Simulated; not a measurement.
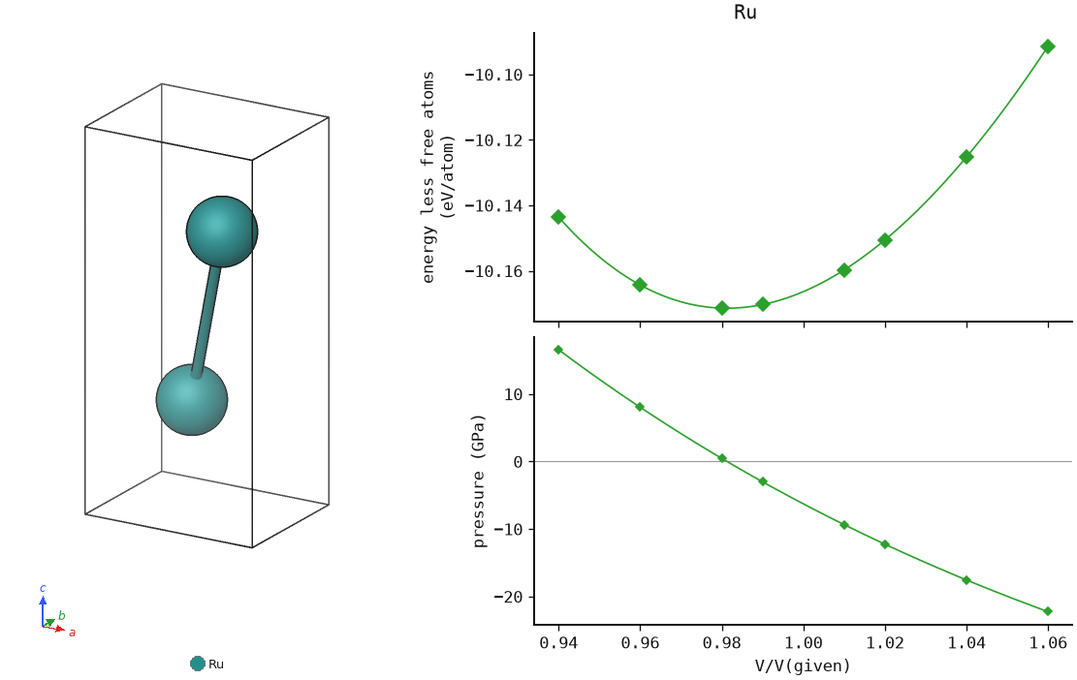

The picture above shows the energy less free atoms and pressure against V/V(given) for Ru, space group P6_3/mmc (No. 194). The conventional cell is drawn beside the plot.

Structure:
```xyz
2
Lattice="2.7058 0.0000 0.0000 -1.3529 2.3433 0.0000 0.0000 0.0000 4.2819" Properties=species:S:1:pos:R:3 pbc="T T T"
Ru    0.0000    1.5622    1.0705
Ru    1.3529    0.7811    3.2114
```

Method: periodic Kohn-Sham DFT of a crystal at fixed atoms, scaled to the stated factor times the given cell; pressure positive in compression, energy less spherical unpolarised free atoms. Level: PBEsol.

method all-electron LAPW; relativity scalar; k mesh 14×14×8; occupations Fermi–Dirac; smearing width 0.03 eV; basis error target 0.5 (meV/atom); nucleus Gaussian.

V(given) is 13.57 Å³/atom.

**Give the fitted equation-of-state parameters.**

A third-order Birch–Murnaghan fit gives V0 = 13.32 Å³/atom, B0 = 348 GPa and B′ = 4.8.

**How does the pressure vary with V/V(given)?**

It falls from 16.6 GPa at V/V(given) 0.94 to −22.3 GPa at 1.06, and changes sign near 0.98.

Caveats: shape and atomic fractions are frozen while scaling, which makes layered, chain and framework solids too stiff.

Cost: 8 timed runs behind this (inputs of 2 atoms) needed 40 to 49 s of wall time each (median 47 s), on one thread of Arm Neoverse V2 or Intel Xeon Platinum 8488C (Sapphire Rapids). Launch command: `dft run input.yaml --threads 1 --pin off --max-ram 3072MiB --backend cpu --events-out ev --progress --plain --runs-dir out`. The hosts were shared, and the program was a development build.
